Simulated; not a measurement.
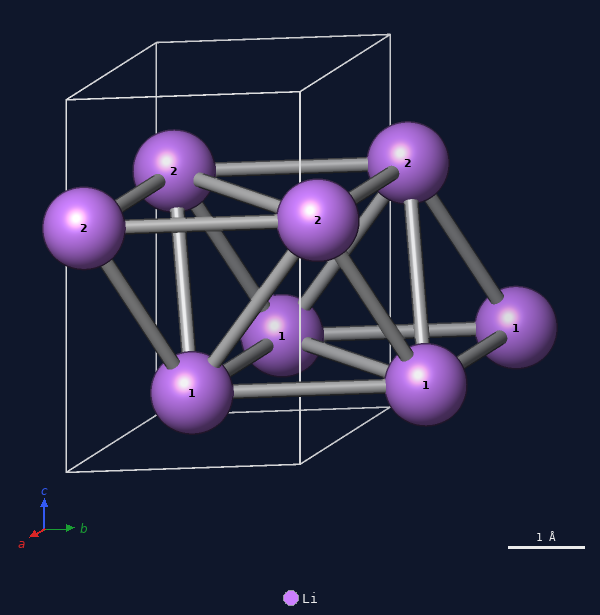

*The starting structure (ball-and-stick view of the cell of the calculation, repeated 2 × 2 × 1, seen slightly off an axis; atoms are numbered from 1 in the order of the input). An atom can appear more than once, as a periodic image.*

Near neighbours in the periodic cell (some may lie outside the picture): Li has 12 Li at 3.11 to 3.12 Å.

## Geometry relaxation of Li

The run: geometry relaxation of Li (P6₃/mmc, 2 atoms in the cell). Method and program: DFT r2SCAN, scalar-relativistic, plane waves, PAW, no spin polarisation.

The structure derives from an entry of the Crystallography Open Database. Figures and captions count atoms from 1; the log counts them from 0 in places.

**Input**
```yaml
crystal:
  lattice:
    - [3.1110021516, 0.0, 0.0]
    - [-1.5555010758, 2.6942068945, 0.0]
    - [0.0, 0.0, 5.093]
  atoms:
    - { symbol: Li, position: [0.3333333333, 0.6666666667, 0.25] }
    - { symbol: Li, position: [0.6666666667, 0.3333333333, 0.75] }
basis:
  ecutwfc: 500
kpoints:
  mp_grid: { grid: [18, 18, 8] }
hamiltonian:
  xc: r2scan
scf:
  occupations: { method: gaussian, width: 0.1 }
output:
  forces: true
  stress: true
  eigenvalues: true
  write_density: true
  write_potential: true
  elf: true
  volumetric_format: npy
relax:
  adjacent_minimum: "off"
  f_tol: 0.005
  max_steps: 80
  cell: { stress_tol: 0.05 }
```

Launched with:
```bash
dft run input.yaml --threads 1 --pin off --max-ram 2560MiB --backend cpu --events-out ev --progress --plain --runs-dir out
```

**The program's output**
```
Engine: dft, aarch64-unknown-linux-gnu
Pseudopotentials: kind: paw
Pseudopotential: Li, paw, valence charge 3, recommended cutoff 500 eV (meta_gga), Li.paw
Functional definition: r2SCAN
  parameter k0 = 0.174
  parameter k1 = 0.065
  parameter a1 = 4.9479
  exchange = r2scan_x(k0 = k0, k1 = k1, a1 = a1)
  correlation = r2scan_c
Crystal: 2 atoms, lattice volume = 42.688 Å³
Basis set: ecut = 500 eV, 1099 PW (Γ), exchange–correlation on 96×96×160 points (64 copies of the dense FFT grid, shifted against one another)
Bands: 7, of which v1, the nominal top of the filled ones, is band 3 counted from 1 (2 counted from 0)
Symmetry: 24 space group operations
Space group: P63/mmc (ITA 194), of the structure as read, at distance tolerance 3.5e-5 Å
k-points: 185 of 2592
Non-local potential: Li, projectors of the file, l = 0: 3, l = 1: 2, l = 2: 1
PAW form: soft (Blöchl's): semilocal exchange-correlation on the pseudo side does not see the compensation charge
PAW one-centre angular grid: Li, 302 points (default); XC on 327 of its mesh's 2665 points in the sphere
Initial density: superposition of atomic densities (neutral atoms: chi_scale 0, normalization atom), corrected by the library's trained network
Initial wavefunctions: pseudopotential atomic-orbital guess
Functional: x = r2scan, c = r2scan; τ floored in thin density (d = 2e-4 eV/Å³)
SCF iter   1: F=—  HF=-410.271848 eV  |F-HF|=—  |Δ(HF+E_count)|=         —  Δρ=2.24e-3  dr2=7.10e-4  dr2_τ=5.96e-4  ethr=1.77e-3  ⟨swp⟩=4.1  Hψ=9038  notcnv=0
preconditioner: auto → none  [metal: Δε(μ)=0.011 eV  Ē_g=6.710 eV  σ=0.100 eV  W_gap=0.06  n_scr=2 (ndim 8)  ℏωp=8.0 eV  f_vac=0.000  D(μ)=0.96/eV (n_scr^D=2)  sad-step TF]
SCF iter   2: F=—  HF=-410.271623 eV  |F-HF|=—  |Δ(HF+E_count)|=   2.24e-4  Δρ=1.17e-3  dr2=2.47e-4  dr2_τ=1.78e-5  ethr=1.18e-5  ⟨swp⟩=2.0  Hψ=4042  notcnv=0  defer=28
SCF iter   3: F=—  HF=-410.271736 eV  |F-HF|=—  |Δ(HF+E_count)|=   1.13e-4  Δρ=1.40e-4  dr2=6.98e-6  dr2_τ=7.11e-7  ethr=4.12e-6  ⟨swp⟩=2.0  Hψ=1829  notcnv=0  defer=28
SCF iter   4: F=—  HF=-410.271742 eV  |F-HF|=—  |Δ(HF+E_count)|=   6.12e-6  Δρ=1.08e-5  dr2=3.49e-8  dr2_τ=5.03e-9  ethr=1.16e-7  ⟨swp⟩=2.1  Hψ=1825  notcnv=0  defer=28
iter 5 did not close the SCF: its close was put off for the readings that it lacked (scf_convergence_deferred on its scf_iter line)
SCF iter   5: F=-410.271742 eV  HF=-410.271742 eV  |F-HF|=4.56e-9  |Δ(HF+E_count)|=   3.48e-8  Δρ=1.88e-6  dr2=8.60e-10  dr2_τ=8.64e-11  ethr=5.81e-10  ⟨swp⟩=2.0  Hψ=1851  notcnv=0  defer=28
SCF iter   6: F=-410.271742 eV  HF=-410.271742 eV  |F-HF|=8.41e-12  |Δ(HF+E_count)|=   4.91e-9  Δρ=2.47e-7  dr2=2.99e-11  dr2_τ=1.28e-12  ethr=1.43e-11  ⟨swp⟩=3.6  Hψ=5199  notcnv=0
the search or the solves at the SCF's close seem to have found levels that the self-consistency loop had missed (the run counts 1). By its estimate they hold under 1e-12 electrons; where the run keeps them, the occupations were computed again with them
SCF 1 converged in 6 iterations: F = -410.271742 eV  dr2 = 2.99e-11
  greatest PAW one-centre occupation: 0.999 electrons in one spin orbital (limit 2), on the Li atom at site 1 (counted from 0), in its partial waves of l = 0
relax step   1: F+E_penalty+E_count = -410.27174219 eV  Δ(F+E_penalty+E_count) = +0.000e0 eV  max|allowed force component| = 7.517e-18 eV/Å  Δτ_max = 0.0000 Å  P = -0.218 GPa  Ω = 42.688 Å³  (6 SCF iters, dr2 threshold 1.00e-7 eV, accepted)
Crystal: 2 atoms, lattice volume = 42.322 Å³
Initial density: handed on by an earlier stage of this run
Initial wavefunctions: those handed on with the density
iter 1 solved again at ethr=1.97e-8 eV; its pass at ethr=3.10e-3 eV (dr2=1.18e-6 eV) is discarded
SCF iter   1: F=—  HF=-410.272067 eV  |F-HF|=—  |Δ(HF+E_count)|=         —  Δρ=4.55e-5  dr2=1.18e-6  dr2_τ=1.23e-5  ethr=1.97e-8  ⟨swp⟩=2.0  Hψ=11482  notcnv=0
preconditioner: auto → none  [metal: Δε(μ)=0.004 eV  Ē_g=6.787 eV  σ=0.100 eV  W_gap=0.02  n_scr=2 (ndim 8)  ℏωp=8.1 eV  f_vac=0.000  D(μ)=0.95/eV (n_scr^D=2)]
SCF iter   2: F=—  HF=-410.272166 eV  |F-HF|=—  |Δ(HF+E_count)|=   9.95e-5  Δρ=2.48e-5  dr2=3.11e-7  dr2_τ=9.65e-9  ethr=1.96e-8  ⟨swp⟩=2.0  Hψ=1880  notcnv=0
SCF iter   3: F=-410.272167 eV  HF=-410.272167 eV  |F-HF|=7.54e-8  |Δ(HF+E_count)|=   3.63e-7  Δρ=4.86e-6  dr2=2.95e-9  dr2_τ=5.33e-9  ethr=2.84e-9  ⟨swp⟩=7.2  Hψ=8127  notcnv=0
SCF 2 converged in 3 iterations: F = -410.272167 eV  dr2 = 2.95e-9
relax step   2: F+E_penalty+E_count = -410.27216664 eV  Δ(F+E_penalty+E_count) = -4.244e-4 eV  max|allowed force component| = 1.677e-17 eV/Å  Δτ_max = 0.0000 Å  P = -0.112 GPa  Ω = 42.322 Å³  energy of the carried Pulay correction = +8.036e-6 eV  (3 SCF iters, dr2 threshold 1.71e-7 eV, accepted)
Crystal: 2 atoms, lattice volume = 41.932 Å³
iter 1 solved again at ethr=2.98e-8 eV; its pass at ethr=3.10e-3 eV (dr2=1.79e-6 eV) is discarded
SCF iter   1: F=—  HF=-410.272221 eV  |F-HF|=—  |Δ(HF+E_count)|=         —  Δρ=5.53e-5  dr2=1.75e-6  dr2_τ=1.47e-5  ethr=2.98e-8  ⟨swp⟩=2.0  Hψ=11525  notcnv=0
preconditioner: auto → none  [metal: Δε(μ)=0.008 eV  Ē_g=6.824 eV  σ=0.100 eV  W_gap=0.05  n_scr=2 (ndim 8)  ℏωp=8.1 eV  f_vac=0.000  D(μ)=0.94/eV (n_scr^D=2)]
SCF iter   2: F=—  HF=-410.272334 eV  |F-HF|=—  |Δ(HF+E_count)|=   1.13e-4  Δρ=2.95e-5  dr2=4.66e-7  dr2_τ=1.14e-8  ethr=2.92e-8  ⟨swp⟩=2.0  Hψ=1880  notcnv=0
SCF iter   3: F=-410.272334 eV  HF=-410.272334 eV  |F-HF|=8.14e-8  |Δ(HF+E_count)|=   4.55e-7  Δρ=5.17e-6  dr2=3.32e-9  dr2_τ=5.95e-9  ethr=8.26e-10  ⟨swp⟩=4.4  Hψ=5445  notcnv=0
SCF 3 converged in 3 iterations: F = -410.272334 eV  dr2 = 3.32e-9
relax step   3: F+E_penalty+E_count = -410.27233408 eV  Δ(F+E_penalty+E_count) = -1.674e-4 eV  max|allowed force component| = 1.793e-17 eV/Å  Δτ_max = 0.0000 Å  P = +0.006 GPa  Ω = 41.932 Å³  energy of the carried Pulay correction = +1.669e-5 eV  (3 SCF iters, dr2 threshold 4.95e-8 eV, accepted)
Initial wavefunctions: pseudopotential atomic-orbital guess (no wavefunctions were taken with the density)
iter 1 solved again at ethr=6.42e-10 eV; its pass at ethr=3.10e-3 eV (dr2=3.85e-8 eV) is discarded
SCF iter   1: F=—  HF=-410.272317 eV  |F-HF|=—  |Δ(HF+E_count)|=         —  Δρ=4.90e-6  dr2=2.66e-9  dr2_τ=1.66e-9  ethr=6.42e-10  ⟨swp⟩=3.6  Hψ=13266  notcnv=0
preconditioner: auto → none  [metal: Δε(μ)=0.009 eV  Ē_g=6.826 eV  σ=0.100 eV  W_gap=0.05  n_scr=2 (ndim 8)  ℏωp=8.1 eV  f_vac=0.000  D(μ)=0.94/eV (n_scr^D=2)]
SCF iter   2: F=—  HF=-410.272317 eV  |F-HF|=—  |Δ(HF+E_count)|=   3.44e-8  Δρ=2.01e-6  dr2=4.69e-10  dr2_τ=3.82e-11  ethr=4.43e-11  ⟨swp⟩=2.0  Hψ=1876  notcnv=0
SCF iter   3: F=-410.272317 eV  HF=-410.272317 eV  |F-HF|=1.24e-11  |Δ(HF+E_count)|=  2.99e-10  Δρ=2.11e-7  dr2=7.67e-12  dr2_τ=7.67e-13  ethr=1.00e-12  ⟨swp⟩=3.1  Hψ=4876  notcnv=0
SCF 4 converged in 3 iterations: F = -410.272317 eV  dr2 = 7.67e-12
relax step   4: F+E_penalty+E_count = -410.27231719 eV  Δ(F+E_penalty+E_count) = +1.689e-5 eV  max|allowed force component| = 1.619e-17 eV/Å  Δτ_max = 0.0000 Å  P = +0.007 GPa  Ω = 41.932 Å³  stress off target by 2.03e-2 GPa  SCF on the basis re-selected at this cell (its energy is not comparable with the rows above)  (3 SCF iters)
```

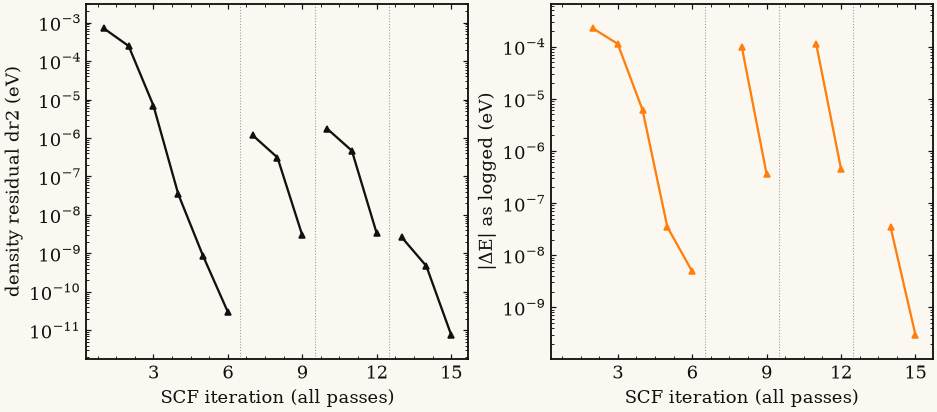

*Convergence of the self-consistent field: density residual dr2 and size of the energy change against the SCF iteration. The dotted lines part the SCF passes of the relaxation: geometry steps, rejected trials and re-solves on a re-selected basis.*

The passes take 6, 3, 3 and 3 iterations.

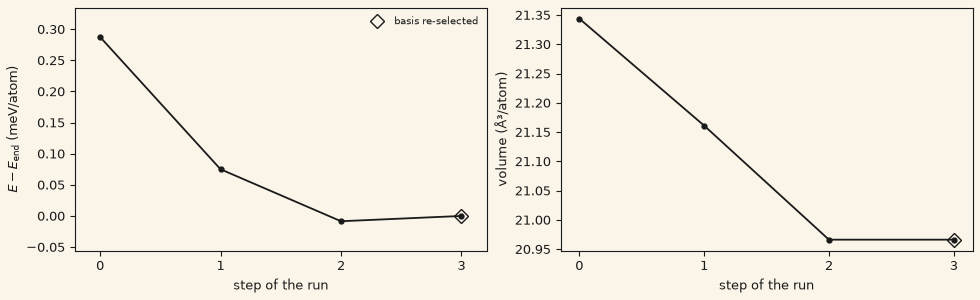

*Progress of the relaxation, step by step (the first geometry is step 0 here and step 1 in the log).*

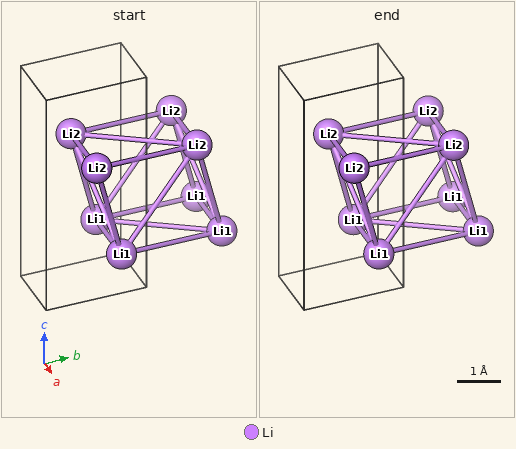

*Before (left) and after (right) the relaxation, at one scale (ball-and-stick view of the cell of the calculation, repeated 2 × 2 × 1, seen slightly off an axis).*

No atom moves by more than 0.005 Å relative to the cell. The drawn cell changes as follows: a = b 3.111 → 3.087 Å (−0.8 %), c 5.093 → 5.080 Å (−0.2 %); the volume changes by −1.8 %. Among the contacts that change: Li1–Li1 3.111 → 3.087 Å, Li1–Li2 3.116 → 3.103 Å. The space group stays P6_3/mmc (No. 194). Over 2 geometry steps the energy falls by 0.3 meV per atom. All forces vanish by symmetry, so only the cell relaxes. Pressure: −0.22 GPa at the start and 0.01 GPa at the end. A last SCF at the same geometry on a re-selected plane-wave basis shifts the energy by +0.0 meV per atom. (Atoms are counted from 1 in the order of the input.)

```
basis re-selected at this cell: Δ(F+E_penalty+E_count) = +1.689e-5 eV, ΔP = +0.000 GPa vs the last step (what re-selecting the basis moved, of the pressure what is left beyond the Pulay correction that the steps carried, after the strain that the cell walked since its last selection, with what the two solves' SCF thresholds leave and, on support functions, any second-order correction that the steps lacked; it is no measure of the basis error at this ecutwfc). This SCF's stress stands 2.03e-2 GPa from its target on what of the cell is left free (relax.cell.stress_tol is 5.00e-2 GPa) and its largest allowed force component is 1.62e-17 eV/Å (relax.f_tol is 5.00e-3 eV/Å): within both
SCF converged after 3 iterations
Free energy (F): -410.272317 eV
Harris-Foulkes:  -410.272317 eV  (|F-HF|=1.24e-11)
Internal energy: -410.267630 eV  (E = F + TS)
E sigma→0 (E₀):  -410.269974 eV
Entropy (-TS):   -0.004687 eV (-2.343 meV/atom)
Fermi energy:    0.967524 eV
--- Per-component energies (eV) ---
  E_band       = -189.774044
  E_kinetic    = 42.260320
  E_local      = -266.596913  (includes V_loc(G=0)·N_el)
  E_nonlocal   = -66.653742
  E_hartree    = 79.278998
  E_xc         = -19.181807
  E_vxc        = -27.329645  (∫ρ·V_xc dr)
  E_paw        = -43.634307  (= ΣΔE_a)
  E_vpaw       = -31.666798  (= ΣTr[D̂ρ^β])
  E_aug_tail   = -0.000202  (compensation charges beyond the density's cutoff)
  E_vtau       = 1.654945  (kinetic-family band-sum trace: ∫τ·v_τ [+ j·A + Jᵃ·Aᵃ] dr)
  E_ewald      = -135.739978
  E_smearing   = -0.004687  (= −TS)
  E_closure    = 0.000000  (closes the sum)
  Σ components = -410.272317   (vs F -410.272317, Δ=0.00e0)
--- Forces (eV/Å), atoms counted from 1 ---
  atom   1  Li     0.00000000    -0.00000000    -0.00000000
  atom   2  Li    -0.00000000     0.00000000     0.00000000
  max |Σ_I F_I| component: 2.31e-18 eV/Å
--- Stress (GPa, compression-positive) ---
       -0.000395       0.000000       0.000000
       -0.000000      -0.000395      -0.000000
        0.000000      -0.000000       0.020343
  P = ⅓ Tr σ = 0.0065 GPa (0.065 kbar)
--- Band table (eV; the first three rows and the last of 185) ---
  k-point 0: bands = ["-47.1873", "-47.1710", "-2.9158", "0.9377", "3.8985", "14.5262", "14.5262"]
  k-point 1: bands = ["-47.1867", "-47.1717", "-2.8403", "0.5174", "4.4939", "14.5998", "14.5998"]
  k-point 2: bands = ["-47.1849", "-47.1734", "-2.6140", "-0.2724", "5.8071", "13.4077", "14.8133"]
  k-point 184: bands = ["-47.1664", "-47.1664", "3.3234", "3.3234", "3.9098", "3.9098", "7.5248"]
--- Relaxed structure (3 steps of the walk, 3 accepted, 1 SCFs on fresh bases) ---
  F+E_penalty+E_count = -410.27231719 eV   max|allowed force component| = 1.619e-17 eV/Å   (the final SCF, on the basis selected at the relaxed cell)
  cell:  # Å, volume = 41.9325 Å³
    - [3.0871576269616554, 0.0, 0.0]
    - [-1.5435788134808277, 2.6735569304356774, 0.0]
    - [0.0, 0.0, 5.080449440109118]
  atoms:
    - { symbol: Li, position: [0.33333333333333326, 0.6666666666666665, 0.25] }
    - { symbol: Li, position: [0.6666666666666665, 0.33333333333333326, 0.75] }
```

**Trajectory as extended XYZ (Å, eV, eV/Å), 4 frames, from step=1 to step=4**
```
2
Lattice="3.1110 0.0000 0.0000 -1.5555 2.6942 0.0000 0.0000 0.0000 5.0930" Properties=species:S:1:pos:R:3:forces:R:3 step=1 energy=-410.27174 pressure_GPa=-0.22
Li    0.0000    1.7961    1.2732    0.0000   0.0000   0.0000
Li    1.5555    0.8981    3.8197    0.0000   0.0000   0.0000
2
Lattice="3.1000 0.0000 0.0000 -1.5500 2.6846 0.0000 0.0000 0.0000 5.0854" Properties=species:S:1:pos:R:3:forces:R:3 step=2 energy=-410.27217 pressure_GPa=-0.11
Li    0.0000    1.7898    1.2714    0.0000   0.0000   0.0000
Li    1.5500    0.8949    3.8141    0.0000   0.0000   0.0000
2
Lattice="3.0872 0.0000 0.0000 -1.5436 2.6736 0.0000 0.0000 0.0000 5.0804" Properties=species:S:1:pos:R:3:forces:R:3 step=3 energy=-410.27233 pressure_GPa=0.01
Li    0.0000    1.7824    1.2701    0.0000   0.0000   0.0000
Li    1.5436    0.8912    3.8103    0.0000   0.0000   0.0000
2
Lattice="3.0872 0.0000 0.0000 -1.5436 2.6736 0.0000 0.0000 0.0000 5.0804" Properties=species:S:1:pos:R:3:forces:R:3 step=4 energy=-410.27232 pressure_GPa=0.01
Li    0.0000    1.7824    1.2701    0.0000   0.0000   0.0000
Li    1.5436    0.8912    3.8103    0.0000   0.0000   0.0000
```

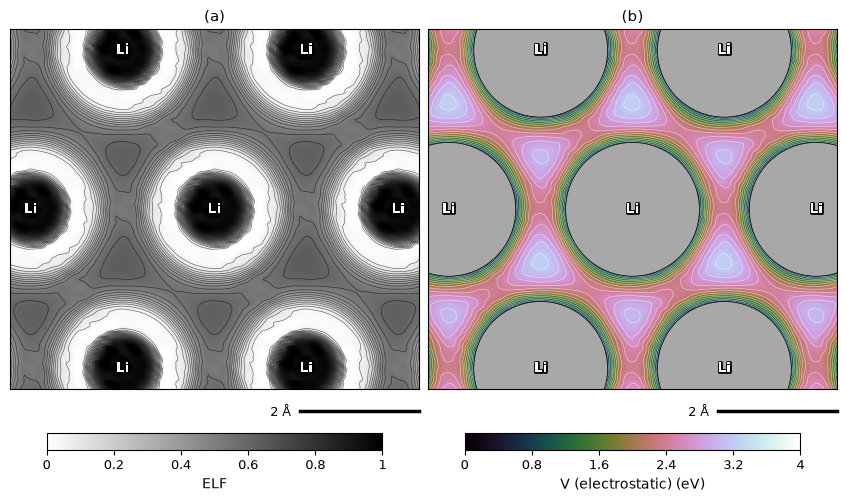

*(a) electron localisation function; (b) electrostatic potential (local pseudopotential plus Hartree) felt by an electron on the (001) plane of the conventional cell. Grey discs, where drawn, cover atomic cores.*

Li–Li (3.09 Å): the ELF is about 0.50 at the midpoint, as expected for nearly free electrons, as in a simple metal. The ELF has a maximum of about 0.65 in the space between the atoms. The strong features right at Li lie inside the PAW spheres (semicore, d or f shells) and say nothing about bonding. Outside the cores the potential energy rises away from the atoms and is highest about 1.8 Å from the nearest atoms; outside the discs it spans about 3 eV, and its zero is arbitrary. The plotted fields are those of the smooth pseudo-waves, so they aren't physical inside the PAW spheres.

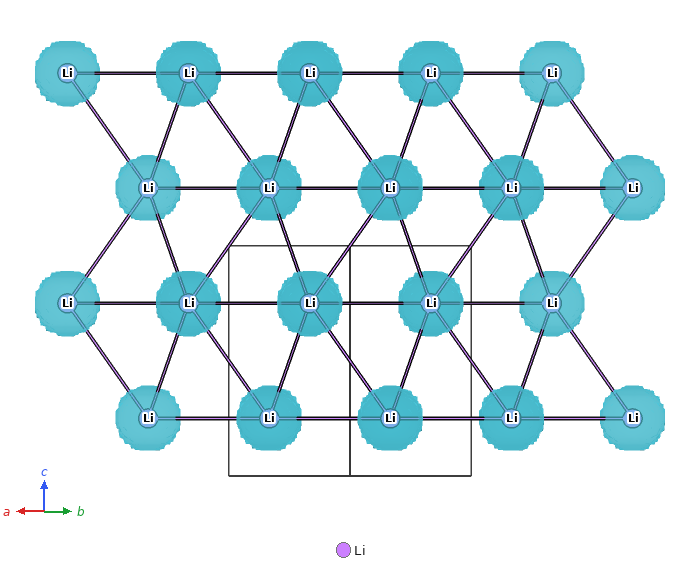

*Isosurface of the valence electron density at 0.1 e/Å³ (cyan), seen along [110]. Sticks mark near contacts. The outline is the cell set on symmetry axes.*

At this value the density breaks into separate islands; it holds about 65 % of the electrons treated as valence (semicore included). It is pinched off along the Li–Li (3.09 Å) contacts. On the grid the lowest density along these lines, outside the cores, is 0.05 e/Å³ (Li–Li, 3.09 Å).

**Results in brief**

| quantity | value |
| --- | --- |
| outcome | converged |
| space group (tolerance 0.01 Å) | P6₃/mmc (194) |
| electrons treated | 6 |
| free energy | −410.2723 eV |
| Fermi energy | 0.968 eV |
| gap on the k-point mesh | none (metallic) |
| pressure | 0.01 GPa |
| final volume | 41.93 Å³ |
| largest force (length of the vector) at the end | under 0.001 eV/Å |
| final cell | a = 3.087 Å, b = 3.087 Å, c = 5.080 Å, α = 90.00°, β = 90.00°, γ = 120.00° |
| hardware | 1 thread of Arm Neoverse V1, 24 GiB of memory available, shared host |
| wall time | 28 s |
| peak memory | 0.38 GiB |
